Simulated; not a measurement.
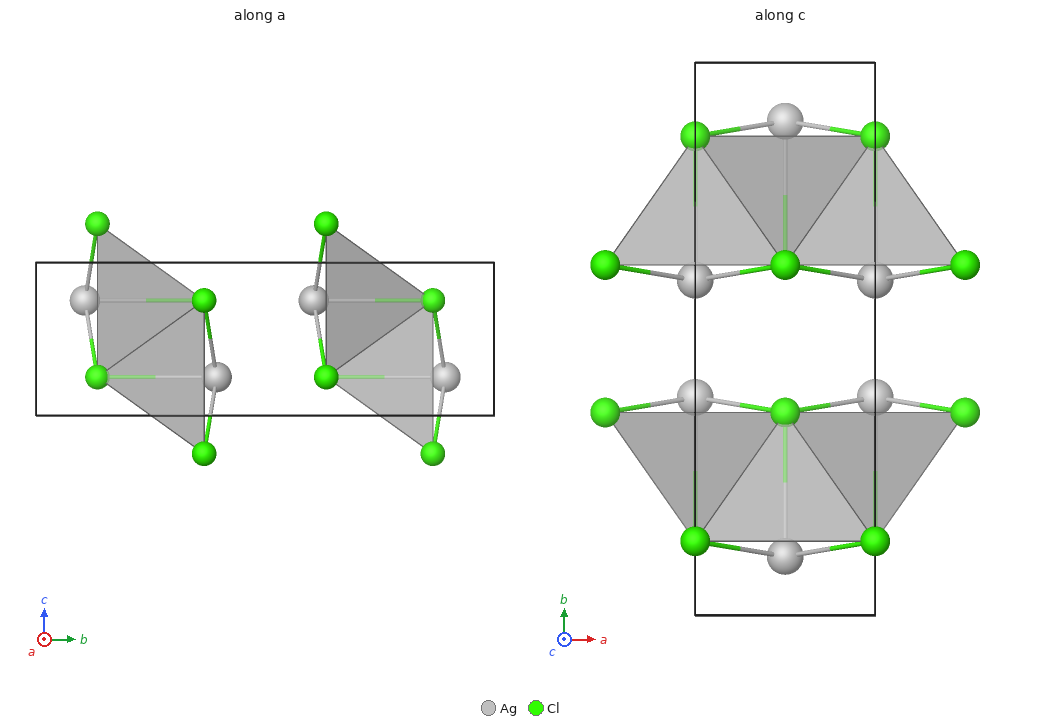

A polyhedral rendering, viewed along the a axis and along the c axis. The conventional unit cell is drawn as a box. Some neighbours outside the box are added.

AgCl, space group Cmcm (No. 63), a = 3.79 Å, b = 11.62 Å, c = 3.89 Å, α = 90.00°, β = 90.00°, γ = 90.00°.

Level of theory and settings: DFT PBE, scalar-relativistic, plane waves, PAW, a kinetic-energy cutoff of 420 eV, k-points about 0.18 Å⁻¹ apart, Gaussian smearing of 0.02 eV, no spin polarisation.

### Does it come out as a metal, or with a gap?

A semiconductor at this level, with a gap of 0.42 eV on the k-mesh (the true edges may lie between mesh points, so the gap can be somewhat smaller).

The initial geometry was a structure listed in the Materials Project. A relaxation with the program, DFT PBE, scalar-relativistic, plane waves, PAW gave the geometry drawn.

The PBE cell relaxation behind this (4 atoms in its input) needed 60 s (wall time) on one thread of AMD EPYC 9R45 (Zen 5), with a peak memory of 0.71 GiB. The host was shared, so the time is rough. The program was a development build.
